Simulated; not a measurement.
## Zr7ScO16: geometry relaxation (part 1 of 3)

The run: geometry relaxation of Zr7ScO16 (defect cell, 24 atoms in the cell). Method and program: DFT PBEsol, scalar-relativistic, plane waves, PAW, spin-polarised.

The structure derives from a Materials Project entry. It belongs to a series of runs on one base structure; here: Sc_Zr, charge +0, atoms relaxed at the host's cell. Figures and captions count atoms from 1; the log counts them from 0 in places.

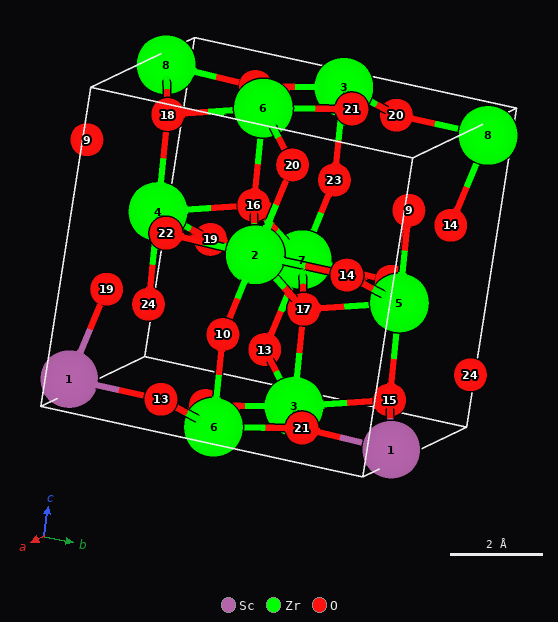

The input geometry (ball-and-stick view of the cell of the calculation, seen slightly off an axis; atoms are numbered from 1 in the order of the input). An atom can appear more than once, as a periodic image.

## The input
```yaml
crystal:
  lattice:
    - [4.2511900313, 0.0, 5.2149601458]
    - [-5.128211473, 5.2112568211, 0.0073775734]
    - [-5.128211473, -5.2112568211, 0.0073775734]
  atoms:
    - { symbol: Sc, position: [0.7906129408, 0.0122793714, 0.0555229103], spin: 0.125 }
    - { symbol: Zr, position: [0.7906129408, 0.5122793714, 0.5555229103] }
    - { symbol: Zr, position: [0.2906129408, 0.5555229103, 0.0122793714] }
    - { symbol: Zr, position: [0.2906129408, 0.0555229103, 0.5122793714] }
    - { symbol: Zr, position: [0.7093870592, 0.9444770897, 0.4877206286] }
    - { symbol: Zr, position: [0.7093870592, 0.4444770897, 0.9877206286] }
    - { symbol: Zr, position: [0.2093870592, 0.4877206286, 0.4444770897] }
    - { symbol: Zr, position: [0.2093870592, 0.9877206286, 0.9444770897] }
    - { symbol: O, position: [0.8412524452, 0.967330035, 0.803896184], spin: 0.125 }
    - { symbol: O, position: [0.8412524452, 0.467330035, 0.303896184] }
    - { symbol: O, position: [0.3412524452, 0.803896184, 0.467330035] }
    - { symbol: O, position: [0.3412524452, 0.303896184, 0.967330035] }
    - { symbol: O, position: [0.0203441975, 0.3633429517, 0.10561586], spin: 0.125 }
    - { symbol: O, position: [0.0203441975, 0.8633429517, 0.60561586] }
    - { symbol: O, position: [0.4796558025, 0.89438414, 0.1366570483], spin: 0.125 }
    - { symbol: O, position: [0.4796558025, 0.39438414, 0.6366570483] }
    - { symbol: O, position: [0.5203441975, 0.60561586, 0.3633429517] }
    - { symbol: O, position: [0.5203441975, 0.10561586, 0.8633429517], spin: 0.125 }
    - { symbol: O, position: [0.9796558025, 0.1366570483, 0.39438414], spin: 0.125 }
    - { symbol: O, position: [0.9796558025, 0.6366570483, 0.89438414] }
    - { symbol: O, position: [0.6587475548, 0.696103816, 0.032669965], spin: 0.125 }
    - { symbol: O, position: [0.6587475548, 0.196103816, 0.532669965] }
    - { symbol: O, position: [0.1587475548, 0.532669965, 0.696103816] }
    - { symbol: O, position: [0.1587475548, 0.032669965, 0.196103816], spin: 0.125 }
  host:
    lattice:
      - [5.128211473, 0.0, -0.0073775734]
      - [0.0, 5.2112568211, 0.0]
      - [-0.8770214417, 0.0, 5.2223377191]
    atoms:
      - { symbol: Zr, position: [0.7228106591, 0.9567564611, 0.7906129408] }
      - { symbol: Zr, position: [0.7228106591, 0.5432435389, 0.2906129408] }
      - { symbol: Zr, position: [0.2771893409, 0.4567564611, 0.7093870592] }
      - { symbol: Zr, position: [0.2771893409, 0.0432435389, 0.2093870592] }
      - { symbol: O, position: [0.0700262262, 0.163433851, 0.8412524452] }
      - { symbol: O, position: [0.0700262262, 0.336566149, 0.3412524452] }
      - { symbol: O, position: [0.5513853858, 0.2577270916, 0.0203441975] }
      - { symbol: O, position: [0.4486146142, 0.7577270916, 0.4796558025] }
      - { symbol: O, position: [0.5513853858, 0.2422729084, 0.5203441975] }
      - { symbol: O, position: [0.4486146142, 0.7422729084, 0.9796558025] }
      - { symbol: O, position: [0.9299737738, 0.663433851, 0.6587475548] }
      - { symbol: O, position: [0.9299737738, 0.836566149, 0.1587475548] }
basis:
  ecutwfc: 420
  xc_grid: 2
kpoints:
  mp_grid: { grid: [2, 2, 2], shift: [0.5, 0.5, 0.5] }
hamiltonian:
  xc: pbesol
scf:
  occupations: { method: gaussian, width: 0.02 }
  lower_state_search: "off"
output:
  forces: true
  stress: false
  eigenvalues: true
  populations: true
  charged_corrections:
    defect_position: [0.79061294, 0.01227937, 0.05552291]
    epsilon: [[23.2215, 0.0, 1.1992], [0.0, 21.386, 0.0], [1.1992, 0.0, 17.0449]]
  write_density: true
  write_potential: true
  elf: true
  volumetric_format: npy
magnetization:
  spin_polarized: true
relax:
  adjacent_minimum: "off"
  f_tol: 0.03
  max_steps: 40
```

Run on 8 threads of Arm Neoverse V2, 24 GiB of memory available, shared host.

Run as:
```bash
dft run input.yaml --threads 8 --pin off --max-ram 16384MiB --backend cpu --events-out ev --progress --plain --runs-dir out
```

## The program's output
```
Engine: dft, aarch64-unknown-linux-gnu
Pseudopotentials: kind: paw
Pseudopotential: Sc, paw, valence charge 11, recommended cutoff 420 eV (normal), Sc.paw
Pseudopotential: Zr, paw, valence charge 12, recommended cutoff 420 eV (normal), Zr.paw
Pseudopotential: O, paw, valence charge 6, recommended cutoff 420 eV (normal), O.paw
Functional definition: PBEsol
  exchange = pbesol_x
  correlation = pbesol_c
Crystal: 24 atoms, lattice volume = 279.061 Å³
Basis set: ecut = 420 eV, 5467 PW (Γ), exchange–correlation on 90×100×100 points (8 copies of the dense FFT grid, shifted against one another)
Bands: 120, of which v1, the nominal top of the filled ones, is band 96 counted from 1 (95 counted from 0)
Symmetry: 1 space group operations
Space group: P1 (ITA 1), of the structure as read, at distance tolerance 6.5e-5 Å
Magnetic group: BNS 1.1 (UNI 1), of the structure as read, at distance tolerance 6.5e-5 Å
k-points: 4 of 8 (time reversal used)
Non-local potential: Sc, projectors of the file, l = 0: 3, l = 1: 2, l = 2: 3, l = 3: 1
Non-local potential: Zr, projectors of the file, l = 0: 3, l = 1: 2, l = 2: 2, l = 3: 2
Non-local potential: O, projectors of the file, l = 0: 2, l = 1: 2, l = 2: 1
PAW form: soft (Blöchl's): semilocal exchange-correlation on the pseudo side does not see the compensation charge
PAW frozen core: Sc, regenerated for the run's functional, and the local potential with it (the file was generated under x = pbe(κ = 0.804, μ = 0.2195149727645171), c = pbe(β = 0.06672455060314922))
PAW frozen core: Zr, regenerated for the run's functional, and the local potential with it (the file was generated under x = pbe(κ = 0.804, μ = 0.2195149727645171), c = pbe(β = 0.06672455060314922))
PAW frozen core: O, regenerated for the run's functional, and the local potential with it (the file was generated under x = pbe(κ = 0.804, μ = 0.2195149727645171), c = pbe(β = 0.06672455060314922))
PAW one-centre angular grid: Sc, 590 points (default); XC on 64 Gauss nodes
PAW one-centre angular grid: Zr, 590 points (default); XC on 64 Gauss nodes
PAW one-centre angular grid: O, 110 points (default); XC on 64 Gauss nodes
Initial density: superposition of atomic densities (chi_scale 0.1, normalization cell, long waves kept (reshape's long-wave potential 0.03 eV rms))
Starting moments: Σ|m| = 1 μB on 8 of 24 sites
Initial wavefunctions: pseudopotential atomic-orbital guess
Functional: x = pbesol(κ = 0.804, μ = 0.12345679012345678), c = pbesol(β = 0.046)
SCF iter   1: F=—  HF=-40027.462513 eV  |F-HF|=—  |Δ(HF+E_count)|=         —  Δρ=2.89e-2 (↑2.58e-2 ↓2.89e-2)  dr2=7.31e0  dr2_m=7.03e-2  M=0.500 μB ∫|m|=0.620 μB  β_m=0.30  ethr=3.10e-3  ⟨swp⟩=5.0  Hψ=3451  notcnv=0  defer=63
preconditioner: auto → Resta (q_TF=auto, 2.561 Å⁻¹)  ε∞=4.1  [insulator: Δε(μ)=0.054 eV  Ē_g=16.652 eV  σ=0.020 eV  W_gap=0.94  n_scr=74 (ndim 8)  ℏωp=29.4 eV  f_vac=0.000  D(μ)=2.39/eV (n_scr^D=14)  ε∞_Penn≈4.1]
spin=Collinear: Resta preconditioning applied to the charge; magnetization (m = ρ↑ − ρ↓) channel mixes plain (no charge-response kernel on spin).
SCF iter   2: F=—  HF=-40026.796580 eV  |F-HF|=—  |Δ(HF+E_count)|=   6.66e-1  Δρ=2.05e-2 (↑1.92e-2 ↓2.05e-2)  dr2=3.86e0  dr2_m=3.00e-2  M=0.500 μB ∫|m|=0.600 μB  β_m=0.30  ethr=3.10e-3  ⟨swp⟩=2.0  Hψ=1150  notcnv=0  defer=146
preconditioner: auto → Kerker (q_TF=auto, 2.561 Å⁻¹)  [metal: Δε(μ)=0.008 eV  Ē_g=16.650 eV  σ=0.020 eV  W_gap=0.23  n_scr=74 (ndim 8)  ℏωp=29.4 eV  f_vac=0.000  D(μ)=16.04/eV (n_scr^D=158)]
spin=Collinear: Kerker preconditioning applied to the charge; magnetization (m = ρ↑ − ρ↓) channel mixes plain (no charge-response kernel on spin).
SCF iter   3: F=—  HF=-40026.262361 eV  |F-HF|=—  |Δ(HF+E_count)|=   5.34e-1  Δρ=9.02e-3 (↑7.78e-3 ↓9.02e-3)  dr2=6.74e-1  dr2_m=1.88e-2  M=0.501 μB ∫|m|=0.586 μB  β_m=0.30  ethr=2.02e-3  ⟨swp⟩=3.4  Hψ=1535  notcnv=0  defer=146
SCF iter   4: F=—  HF=-40026.211275 eV  |F-HF|=—  |Δ(HF+E_count)|=   5.11e-2  Δρ=4.62e-3 (↑4.11e-3 ↓4.62e-3)  dr2=1.54e-1  dr2_m=9.46e-3  M=0.500 μB ∫|m|=0.578 μB  β_m=0.30  ethr=3.53e-4  ⟨swp⟩=2.8  Hψ=1236  notcnv=0  defer=140
SCF iter   5: F=—  HF=-40026.215308 eV  |F-HF|=—  |Δ(HF+E_count)|=   4.03e-3  Δρ=3.24e-3 (↑2.91e-3 ↓3.24e-3)  dr2=6.52e-2  dr2_m=5.34e-3  M=0.500 μB ∫|m|=0.577 μB  β_m=0.30  ethr=8.08e-5  ⟨swp⟩=2.0  Hψ=874  notcnv=0  defer=140
SCF iter   6: F=—  HF=-40026.228696 eV  |F-HF|=—  |Δ(HF+E_count)|=   1.34e-2  Δρ=1.54e-3 (↑1.54e-3 ↓1.52e-3)  dr2=1.02e-2  dr2_m=2.88e-3  M=0.500 μB ∫|m|=0.575 μB  β_m=0.30  ethr=3.41e-5  ⟨swp⟩=2.5  Hψ=1590  notcnv=0  defer=140
SCF iter   7: F=—  HF=-40026.233338 eV  |F-HF|=—  |Δ(HF+E_count)|=   4.64e-3  Δρ=1.09e-3 (↑1.09e-3 ↓9.25e-4)  dr2=3.42e-3  dr2_m=1.68e-3  M=0.500 μB ∫|m|=0.573 μB  β_m=0.30  ethr=5.36e-6  ⟨swp⟩=2.6  Hψ=1639  notcnv=0  defer=140
Mixer restart at iter 7: flushing history
spin-set hold released at iteration 7 (site moments contracting): the magnetisation degrees of freedom join the quasi-Newton model from the next iteration; the mixer history was flushed
SCF iter   8: F=—  HF=-40026.234242 eV  |F-HF|=—  |Δ(HF+E_count)|=   9.05e-4  Δρ=8.25e-4 (↑8.25e-4 ↓7.29e-4)  dr2=2.38e-3  dr2_m=1.02e-3  M=0.500 μB ∫|m|=0.573 μB  β_m=0.65  ethr=1.79e-6  ⟨swp⟩=1.0  Hψ=820  notcnv=0  defer=140
SCF iter   9: F=—  HF=-40026.236063 eV  |F-HF|=—  |Δ(HF+E_count)|=   1.82e-3  Δρ=1.88e-4 (↑1.88e-4 ↓1.88e-4)  dr2=4.81e-4  dr2_m=1.64e-5  M=0.500 μB ∫|m|=0.570 μB  β_m=0.74  ethr=1.24e-6  ⟨swp⟩=2.0  Hψ=1429  notcnv=0  defer=140
SCF iter  10: F=—  HF=-40026.236157 eV  |F-HF|=—  |Δ(HF+E_count)|=   9.47e-5  Δρ=1.75e-4 (↑1.19e-4 ↓1.75e-4)  dr2=3.44e-4  dr2_m=5.72e-6  M=0.500 μB ∫|m|=0.569 μB  β_m=0.72  ethr=2.52e-7  ⟨swp⟩=2.0  Hψ=1238  notcnv=0  defer=140
SCF iter  11: F=—  HF=-40026.236155 eV  |F-HF|=—  |Δ(HF+E_count)|=   2.17e-6  Δρ=6.67e-5 (↑5.50e-5 ↓6.67e-5)  dr2=5.92e-5  dr2_m=2.19e-6  M=0.500 μB ∫|m|=0.569 μB  β_m=0.79  ethr=1.80e-7  ⟨swp⟩=2.1  Hψ=1237  notcnv=0  defer=140
SCF iter  12: F=—  HF=-40026.236156 eV  |F-HF|=—  |Δ(HF+E_count)|=   1.10e-6  Δρ=6.79e-5 (↑4.03e-5 ↓6.79e-5)  dr2=3.13e-5  dr2_m=1.42e-6  M=0.500 μB ∫|m|=0.569 μB  β_m=0.75  ethr=1.18e-8  ⟨swp⟩=19.8  Hψ=8587  notcnv=0
iter 13 did not close the SCF: its close was put off for a magnetic moment that had not settled (scf_convergence_deferred on its scf_iter line)
SCF iter  13: F=-40026.236151 eV  HF=-40026.236154 eV  |F-HF|=2.30e-6  |Δ(HF+E_count)|=   2.73e-6  Δρ=1.91e-5 (↑1.91e-5 ↓1.76e-5)  dr2=3.82e-6  dr2_m=2.09e-7  M=0.500 μB ∫|m|=0.569 μB  β_m=0.77  ethr=1.18e-8  ⟨swp⟩=10.0  Hψ=6766  notcnv=0
iter 14 did not close the SCF: its close was put off for a magnetic moment that had not settled (scf_convergence_deferred on its scf_iter line)
SCF iter  14: F=-40026.236152 eV  HF=-40026.236153 eV  |F-HF|=1.16e-6  |Δ(HF+E_count)|=   1.90e-7  Δρ=1.31e-5 (↑8.55e-6 ↓1.31e-5)  dr2=1.60e-6  dr2_m=7.13e-8  M=0.500 μB ∫|m|=0.569 μB  β_m=0.72  ethr=2.00e-9  ⟨swp⟩=6.5  Hψ=5777  notcnv=0
SCF iter  15: F=-40026.236153 eV  HF=-40026.236153 eV  |F-HF|=1.25e-7  |Δ(HF+E_count)|=   1.55e-7  Δρ=3.61e-6 (↑3.39e-6 ↓3.61e-6)  dr2=2.58e-7  dr2_m=9.50e-9  M=0.500 μB ∫|m|=0.569 μB  ethr=8.40e-10  ⟨swp⟩=6.0  Hψ=5620  notcnv=0
SCF 1 converged in 15 iterations: F = -40026.236153 eV  dr2 = 2.58e-7
  greatest PAW one-centre occupation: 0.998 electrons in one spin orbital (limit 2), on the Sc atom at site 0 (counted from 0), in its partial waves of l = 0
relax step   1: F+E_penalty+E_count = -40026.23615310 eV  Δ(F+E_penalty+E_count) = +0.000e0 eV  max|allowed force component| = 8.091e-1 eV/Å  Δτ_max = 0.0000 Å  (15 SCF iters, dr2 threshold 2.25e-5 eV, accepted)
Initial density: handed on by an earlier stage of this run
Starting moments: Σ|m| = 1 μB on 8 of 24 sites; this step starts from the density that it was given
Initial wavefunctions: those handed on with the density
iter 1 solved again at ethr=6.02e-5 eV; its pass at ethr=3.10e-3 eV (dr2=1.15e-1 eV) is discarded
SCF iter   1: F=—  HF=-40026.335639 eV  |F-HF|=—  |Δ(HF+E_count)|=         —  Δρ=5.21e-3 (↑1.99e-3 ↓5.21e-3)  dr2=1.12e-1  dr2_m=1.16e-2  M=0.497 μB ∫|m|=0.571 μB  β_m=0.30  ethr=6.02e-5  ⟨swp⟩=1.0  Hψ=2320  notcnv=0  defer=146
preconditioner: auto → Resta (q_TF=auto, 2.561 Å⁻¹)  ε∞=4.1  [insulator: Δε(μ)=0.051 eV  Ē_g=16.672 eV  σ=0.020 eV  W_gap=0.93  n_scr=74 (ndim 8)  ℏωp=29.4 eV  f_vac=0.024  D(μ)=4.32/eV (n_scr^D=16)  ε∞_Penn≈4.1]
spin=Collinear: Resta preconditioning applied to the charge; magnetization (m = ρ↑ − ρ↓) channel mixes plain (no charge-response kernel on spin).
SCF iter   2: F=—  HF=-40026.321519 eV  |F-HF|=—  |Δ(HF+E_count)|=   1.41e-2  Δρ=1.95e-3 (↑1.39e-3 ↓1.95e-3)  dr2=1.15e-2  dr2_m=2.61e-3  M=0.500 μB ∫|m|=0.571 μB  β_m=0.33  ethr=5.88e-5  ⟨swp⟩=2.0  Hψ=1122  notcnv=0  defer=146
SCF iter   3: F=—  HF=-40026.320784 eV  |F-HF|=—  |Δ(HF+E_count)|=   7.35e-4  Δρ=1.48e-3 (↑8.98e-4 ↓1.48e-3)  dr2=5.21e-3  dr2_m=1.80e-3  M=0.500 μB ∫|m|=0.571 μB  β_m=0.45  ethr=6.03e-6  ⟨swp⟩=2.0  Hψ=1040  notcnv=0  defer=146
SCF iter   4: F=—  HF=-40026.321000 eV  |F-HF|=—  |Δ(HF+E_count)|=   2.16e-4  Δρ=8.23e-4 (↑5.10e-4 ↓8.23e-4)  dr2=2.56e-3  dr2_m=4.98e-4  M=0.500 μB ∫|m|=0.571 μB  β_m=0.43  ethr=2.73e-6  ⟨swp⟩=2.0  Hψ=1214  notcnv=0  defer=146
SCF iter   5: F=—  HF=-40026.321001 eV  |F-HF|=—  |Δ(HF+E_count)|=   1.06e-6  Δρ=3.17e-4 (↑1.99e-4 ↓3.17e-4)  dr2=3.32e-4  dr2_m=1.05e-4  M=0.500 μB ∫|m|=0.571 μB  β_m=0.44  ethr=1.34e-6  ⟨swp⟩=2.0  Hψ=1298  notcnv=0  defer=146
SCF iter   6: F=—  HF=-40026.321013 eV  |F-HF|=—  |Δ(HF+E_count)|=   1.22e-5  Δρ=1.61e-4 (↑1.24e-4 ↓1.61e-4)  dr2=5.68e-5  dr2_m=3.64e-5  M=0.500 μB ∫|m|=0.572 μB  β_m=0.57  ethr=1.74e-7  ⟨swp⟩=2.0  Hψ=1204  notcnv=0  defer=146
SCF iter   7: F=—  HF=-40026.321033 eV  |F-HF|=—  |Δ(HF+E_count)|=   2.03e-5  Δρ=1.17e-4 (↑4.91e-5 ↓1.17e-4)  dr2=3.77e-5  dr2_m=1.15e-5  M=0.500 μB ∫|m|=0.572 μB  β_m=0.58  ethr=2.14e-8  ⟨swp⟩=18.4  Hψ=9261  notcnv=0
iter 8 did not close the SCF: its close was put off for a magnetic moment that had not settled (scf_convergence_deferred on its scf_iter line)
SCF iter   8: F=-40026.321027 eV  HF=-40026.321034 eV  |F-HF|=7.18e-6  |Δ(HF+E_count)|=   1.07e-6  Δρ=5.45e-5 (↑3.31e-5 ↓5.45e-5)  dr2=9.91e-6  dr2_m=2.95e-6  M=0.500 μB ∫|m|=0.572 μB  β_m=0.64  ethr=1.97e-8  ⟨swp⟩=10.4  Hψ=6913  notcnv=0
iter 9 did not close the SCF: its close was put off for a magnetic moment that had not settled (scf_convergence_deferred on its scf_iter line)
SCF iter   9: F=-40026.321030 eV  HF=-40026.321036 eV  |F-HF|=5.97e-6  |Δ(HF+E_count)|=   1.51e-6  Δρ=4.11e-5 (↑1.79e-5 ↓4.11e-5)  dr2=7.09e-6  dr2_m=1.08e-6  M=0.500 μB ∫|m|=0.572 μB  β_m=0.56  ethr=5.19e-9  ⟨swp⟩=8.0  Hψ=6292  notcnv=0
iter 10 did not close the SCF: its close was put off for a magnetic moment that had not settled (scf_convergence_deferred on its scf_iter line)
SCF iter  10: F=-40026.321034 eV  HF=-40026.321036 eV  |F-HF|=1.38e-6  |Δ(HF+E_count)|=   3.15e-7  Δρ=1.94e-5 (↑1.32e-5 ↓1.94e-5)  dr2=1.76e-6  dr2_m=3.15e-7  M=0.500 μB ∫|m|=0.572 μB  β_m=0.52  ethr=3.71e-9  ⟨swp⟩=6.9  Hψ=5924  notcnv=0
iter 11 did not close the SCF: its close was put off for a magnetic moment that had not settled (scf_convergence_deferred on its scf_iter line)
SCF iter  11: F=-40026.321035 eV  HF=-40026.321035 eV  |F-HF|=3.70e-7  |Δ(HF+E_count)|=   4.94e-8  Δρ=1.47e-5 (↑6.31e-6 ↓1.47e-5)  dr2=5.27e-7  dr2_m=2.18e-7  M=0.500 μB ∫|m|=0.572 μB  β_m=0.55  ethr=9.21e-10  ⟨swp⟩=6.0  Hψ=5747  notcnv=0
SCF iter  12: F=-40026.321035 eV  HF=-40026.321036 eV  |F-HF|=3.00e-8  |Δ(HF+E_count)|=   5.89e-8  Δρ=4.61e-6 (↑3.86e-6 ↓4.61e-6)  dr2=6.47e-8  dr2_m=2.34e-8  M=0.500 μB ∫|m|=0.572 μB  ethr=2.76e-10  ⟨swp⟩=6.5  Hψ=5709  notcnv=0
SCF 2 converged in 12 iterations: F = -40026.321035 eV  dr2 = 6.47e-8
[... from here on the iterations of each SCF are left out, up to the last one ...]
relax step   2: F+E_penalty+E_count = -40026.32103549 eV  Δ(F+E_penalty+E_count) = -8.488e-2 eV  max|allowed force component| = 1.521e-1 eV/Å  Δτ_max = 0.0347 Å  (12 SCF iters, dr2 threshold 4.09e-5 eV, accepted)
preconditioner: auto → Resta (q_TF=auto, 2.561 Å⁻¹)  ε∞=4.1  [insulator: Δε(μ)=0.041 eV  Ē_g=16.667 eV  σ=0.020 eV  W_gap=0.85  n_scr=74 (ndim 8)  ℏωp=29.4 eV  f_vac=0.024  D(μ)=6.86/eV (n_scr^D=50)  ε∞_Penn≈4.1]
spin=Collinear: Resta preconditioning applied to the charge; magnetization (m = ρ↑ − ρ↓) channel mixes plain (no charge-response kernel on spin).
SCF 3 converged in 14 iterations: F = -40026.330292 eV  dr2 = 5.72e-9
```

Cost: the PBEsol relaxation behind this (24 atoms in its input) needed 58 s on 8 threads of Arm Neoverse V2. The machine was shared, and the program was a development build.
